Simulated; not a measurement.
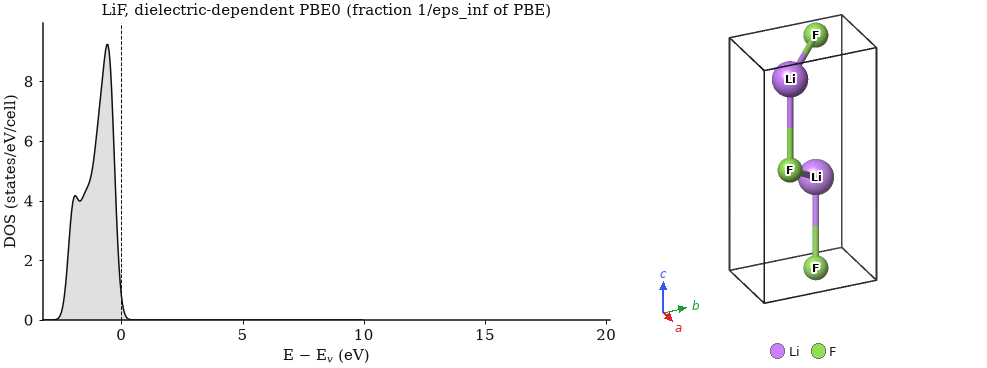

Density of states, beside the structure. Energies are counted from the top of the valence band. The curve is built from the levels of the k mesh with Gaussians 0.4 eV wide, which also blur the band edges.

The input:

```
crystal:
  lattice:
    - [3.0810519536, 0.0, 0.0]
    - [-1.5405259768, 2.6682692622, 0.0]
    - [0.0, 0.0, 4.7852337566]
  atoms:
    - { symbol: Li, position: [0.3333333333, 0.6666666667, 0.3824388611] }
    - { symbol: Li, position: [0.6666666667, 0.3333333333, 0.8824388611] }
    - { symbol: F, position: [0.3333333333, 0.6666666667, 0.9925591389] }
    - { symbol: F, position: [0.6666666667, 0.3333333333, 0.4925591389] }
  host: atoms
kpoints:
  mp_grid: { grid: [6, 6, 4] }
  band_path:
    path:
      - [0.0, 0.0, 0.0]
      - [0.5, 0.0, 0.0]
      - [0.3333333333, 0.3333333333, 0.0]
      - [0.0, 0.0, 0.5]
      - [0.5, 0.0, 0.5]
      - [0.3333333333, 0.3333333333, 0.5]
    npoints: 1
hamiltonian:
  xc:
    exchange: pbe
    correlation: pbe
    exx: { coeff: inverse_dielectric }
scf:
  occupations: { method: fixed }
  n_extra_bands: 5
output:
  forces: true
  stress: true
  eigenvalues: true
```

Run as:
```bash
dft run input.yaml --threads 2 --pin off --max-ram 2211MiB --backend cpu --events-out ev --progress --plain --runs-dir out
```

> Metal or insulator, going by the density of states?

There is a gap; over the k points computed it is 14.17 eV (direct among those points).

> Where is the tallest peak of the filled states in the window?

Within the window shown, the tallest peak of the filled states lies 0.5 eV under the valence-band top, at about 9.2 states per eV and cell.

Time and hardware: the run behind this (4 atoms in its input) took 30 s of wall time on 2 threads of Arm Neoverse V2. The machine was shared with other jobs. The program was a development build.
